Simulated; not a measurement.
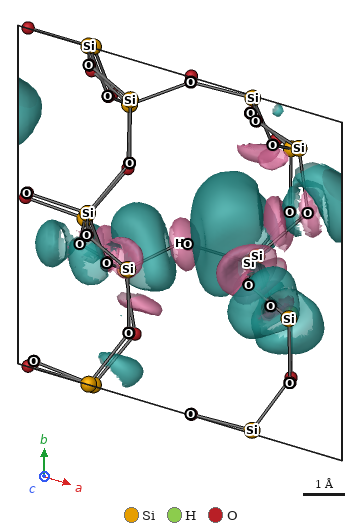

Figure. H on an oxygen site in SiO2 (48-site supercell, charge −1 at the neutral defect's positions). Change of density from the neutral defect, for each electron added, positive where density is gained: teal surfaces at +0.008 and pink ones at −0.008 1/Å³, in the supercell (defect at the centre) seen along the c axis (the regions close to the nuclei are left out). Cores are masked to 0.8 Å (Si), 0.4 Å (H) and 0.6 Å (O).

Host space group I-42d; k mesh 2×2×2, Gaussian smearing of 0.05 eV; spin-polarised; the charge is compensated by a uniform background, with no correction for the cell's size. Periodic copies of the defect are only 9.5 Å apart, so its states may overlap. The defect started at one place with small seeded moments; other sites and spin states weren't tried.

These are results of an electronic-structure code, DFT PBE, scalar-relativistic, plane waves, PAW, not measurements.

In a PAW calculation such maps are meaningful between the atoms, not at the nuclei.

### Where does the charge come from or go?

The map is the change of the whole density, so it holds the host's screening as well as the carrier: about 50 % of it stands above the even share that like atoms far from the site hold, and about 10 % lies on the two atoms within 1.8 Å of the site, out of 48. The largest shares are on one Si atom 2.0 Å from the site (15 %), the H atom at the site (10 %), one O atom 3.3 Å from the site (10 %) and two O atoms 2.8 Å from the site (10 % together).
- Shares are sums over atomic cells sized by the Bader volumes.
- The moment goes from 1.0 to 0.0 μB.
- The moment changes by about one μB, so the electron added is of one spin; this alone doesn't say whether it belongs to the defect or to a host band.

Time and hardware: 4 timed runs behind this (inputs of 48 atoms) took 4.1 s to 3 min of wall time each, on 4 threads of Intel Xeon Platinum 8488C (Sapphire Rapids). Launch command: `dft run input.yaml --threads 4 --pin off --max-ram 10240MiB --backend cpu --events-out ev --progress --plain --runs-dir out`. The machines were shared, so the times are rough. The program was a development build.
